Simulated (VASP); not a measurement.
System: zincblende CdTe, space group F-43m, 2 atoms in the primitive cell.

```cif
data_structure
_symmetry_space_group_name_H-M 'P 1'
_symmetry_Int_Tables_number 1
_cell_length_a 4.5326
_cell_length_b 4.5326
_cell_length_c 4.5326
_cell_angle_alpha 60.000
_cell_angle_beta 60.000
_cell_angle_gamma 60.000
_cell_volume 65.84
loop_
_atom_site_label
_atom_site_type_symbol
_atom_site_fract_x
_atom_site_fract_y
_atom_site_fract_z
_atom_site_occupancy
Cd1 Cd 0.00000 0.00000 0.00000 1
Te1 Te 0.25000 0.25000 0.25000 1
```

Computed with VASP: HSE06, VASP PAW PBE potentials, release 64 (Cd, Te), no spin polarisation, no spin-orbit coupling, 6×6×6 k mesh, 520 eV cutoff, Gaussian smearing of 0.02 eV.

What does the calculation give for the electronic structure? The path is Γ–X–W–K–Γ–L–U–W–L–K|U–X.

The bands leave a gap. The gap along this path is 1.67 eV and direct: both edges lie at Γ. Three bands meet at the valence-band top at Γ: it is triply degenerate (spin aside). The direct gaps are 3.55 eV at L, 5.41 eV at K and 1.67 eV at Γ. Within the window shown, the tallest peak of the filled states lies 9.5 eV under the valence-band top, at about 13 states per eV and cell.

The PAW data sets were made with another functional. Spin-orbit coupling is left out, which matters for Te. The cell is at 3 GPa in this functional. The cell was derived from a database entry in an earlier step, so it needn't be the measured one.

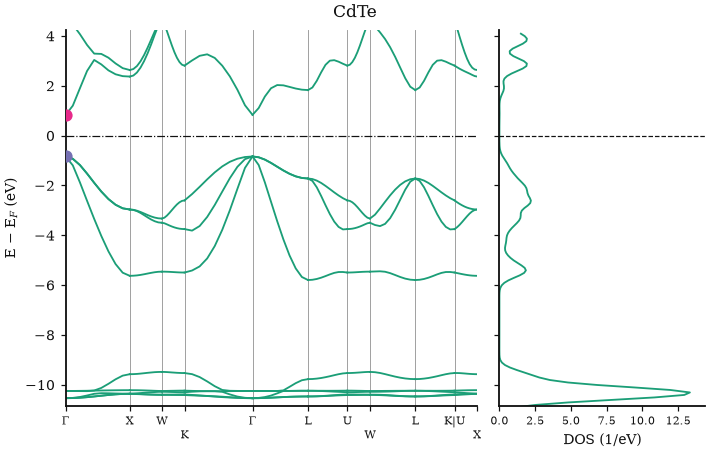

Band structure and density of states. Energies are counted from the Fermi level, put mid-gap where there is a gap. The DOS curve is built from the levels of the k mesh with Gaussians 0.55 eV wide, which also blur the band edges; ripples of that width can come from the mesh.

The HSE06 band structure behind this (2 atoms in its input) took 49 min (wall time) on 4 MPI ranks of AMD EPYC 7R13 (Zen 3). Launch command: `mpirun -np 4 vasp_std > vasp.out`. The host was shared with other jobs, which can slow a run.
